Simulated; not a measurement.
Here is a crystal structure:

Space group I4/mmm (No. 139). a = 3.451 Å, b = 3.451 Å, c = 3.303 Å, α = 90.00°, β = 90.00°, γ = 90.00°
```json
{"atom": "Ta", "site": "2a", "symmetry": "4/mmm", "x": "0.0000", "y": "0.0000", "z": "0.0000"}
```

Before looking at a picture, describe the arrangement of atoms.

Answer. The element is tantalum. It is body-centred tetragonal, space group I4/mmm (No. 139). The cell holds two atoms. Taking every contact within bonding distance, one finds Ta 8. Some metal-metal contacts may not be counted.

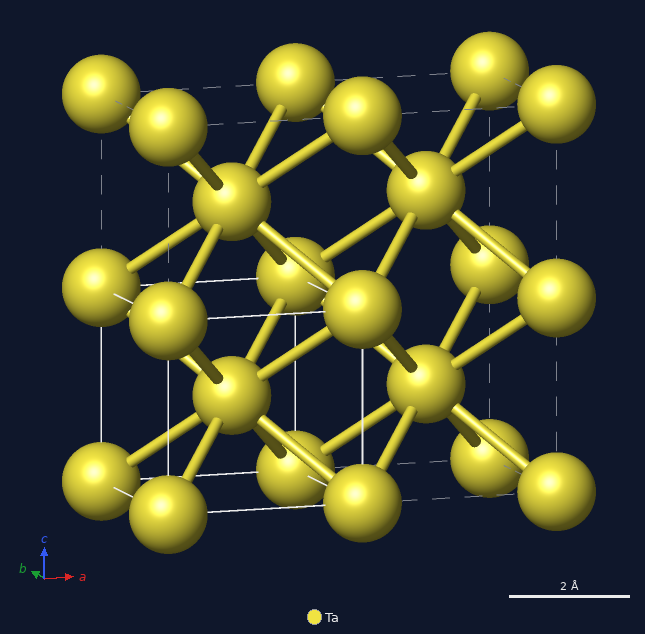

View slightly off an axis, drawn as a ball-and-stick model. Shown are 2×1×2 repeats of the conventional unit cell, one of them outlined in solid lines.

The cell started as a structure as deposited in the Crystallography Open Database. The cell was then strained or its atoms displaced on purpose. It went into a calculation with the program.

At this level of theory the run's own cell isn't at rest (stretched, at -18 GPa), so its distances can differ from those at equilibrium, the more so the softer the solid.

Time and hardware: the PBEsol single point behind this needed 6.5 s of wall time on one thread of Intel Xeon at 2.7 GHz, with a peak memory of 0.43 GiB. The command was `dft run input.yaml --threads 1 --pin off --max-ram 2560MiB --backend cpu --events-out ev --progress --plain --runs-dir out`. The host was shared with other jobs. The program was a development build.
